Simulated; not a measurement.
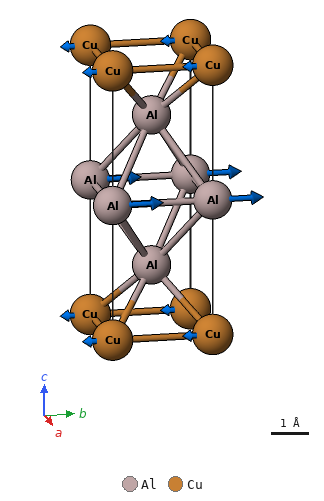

The lowest optical mode of a crystal of Al3Cu, space group P4/mmm (No. 123), at the zone centre. The blue arrows give the relative displacements of the atoms. Style: ball-and-stick. Shown: the cell of the calculation, slightly off an axis.

Theory: DFT PBEsol, scalar-relativistic, plane waves, PAW.

Input
```yaml
crystal:
  lattice:
    - [2.7860388855, 0.0, 0.0]
    - [0.0, 2.7860388855, 0.0]
    - [0.0, 0.0, 7.5694822546]
  atoms:
    - { symbol: Al, position: [0.0, 0.0, 0.5] }
    - { symbol: Al, position: [0.5, 0.5, 0.2213943903] }
    - { symbol: Al, position: [0.5, 0.5, 0.7786056097] }
    - { symbol: Cu, position: [0.0, 0.0, 0.0] }
basis:
  ecutwfc: 420
kpoints:
  mp_grid: { grid: [16, 16, 6] }
hamiltonian:
  xc: pbesol
scf:
  occupations: { method: fermi_dirac, width: 0.15 }
output:
  eigenvalues: true
phonons:
  method: dfpt
  eigenvectors: true
```

Run as
```bash
dft run input.yaml --threads 1 --pin off --max-ram 3072MiB --backend cpu --events-out ev --progress --plain --runs-dir out
```

The frequencies depend somewhat on the k-mesh and the smearing.

Is this crystal at a minimum with respect to the drawn distortion?

Yes: this softest mode has a real frequency, and so have all others here. That speaks for this wave vector alone: the rest of the zone wasn't checked in this run. This is the E_u mode (doubly degenerate; one member of the set is drawn) at 97 cm⁻¹, the lowest optical level, infrared-active by symmetry. The Al (2h) atoms hardly move; the Al (1b) sublattice moves against the Cu sublattice, along b; the kinetic energy is shared as Al 72 %, Cu 28 %. The crystal is a metal, so free carriers screen the infrared response.

A run of the PBEsol phonon calculation behind this took 2.4 min on one thread of Intel Xeon Platinum 8488C (Sapphire Rapids), with a peak memory of 1.4 GiB. The host was shared, so the time is rough. The program was a development build.
